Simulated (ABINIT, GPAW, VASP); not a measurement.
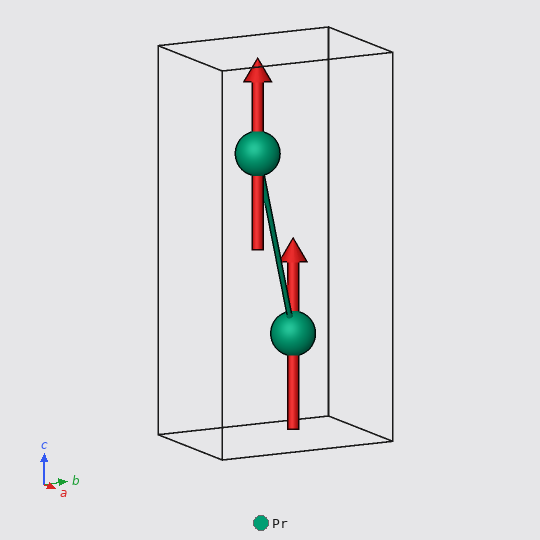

Pr, hexagonal close-packed (Mg type), space group P6₃/mmc (No. 194), a = 3.669 Å, b = 3.669 Å, c = 5.920 Å, α = 90.00°, β = 90.00°, γ = 120.00°. The run's cell of 2 atoms, with the site moments from VASP (PBE potentials, release 64 Pr) as arrows (above 0.25 μB; red up, blue down). The cell is a structure as deposited in the Crystallography Open Database. This isn't the form of Pr at room conditions, which is double hcp.

One fixed geometry in three programs or potential sets. Alike in all runs: functional PBE; k mesh 8 × 8 × 5 on the run's cell of 2 atoms; occupations fermi-dirac, width 0.05 eV; collinear spin, ferromagnetic start; no spin-orbit coupling. All runs are metallic.

| program | pressure (GPa) | net moment (μB per cell of 2) |
| --- | --- | --- |
| GPAW (PAW data 1.2.1) | ? | ? |
| VASP (PBE potentials, release 64 Pr) | 0.0 | 5.50 |
| ABINIT (JTH PAW PBE v2.0) | -0.5 | 5.39 |

Estimate the row of GPAW (PAW data 1.2.1).

Answer. A pressure of -2.1 GPa and a moment of 5.80 μB. The other rows span -0.5 to 0.0 GPa and 5.39 to 5.50 μB.

Is this cell larger or smaller than the equilibrium cell of this functional?

Answer. The pressures reach from -2.1 to 0.0 GPa, across zero or close to it, so the programs don't settle the sign.

Plane-wave pressures hold the error of each finite cutoff. Each run keeps the magnetic state that it reached from a ferromagnetic start.

Notes on single rows: GPAW (PAW data 1.2.1): one-centre terms of the f shell are cut off.

Caveat: semilocal functionals without U treat localised f shells poorly, and where the shell is open runs can settle in different occupations.

Wall times with 2 atoms in the input: PBE single point in GPAW, 5.8 min on one thread of Arm Neoverse V1. The times give a sense of scale. The hosts were shared, so the times are rough.
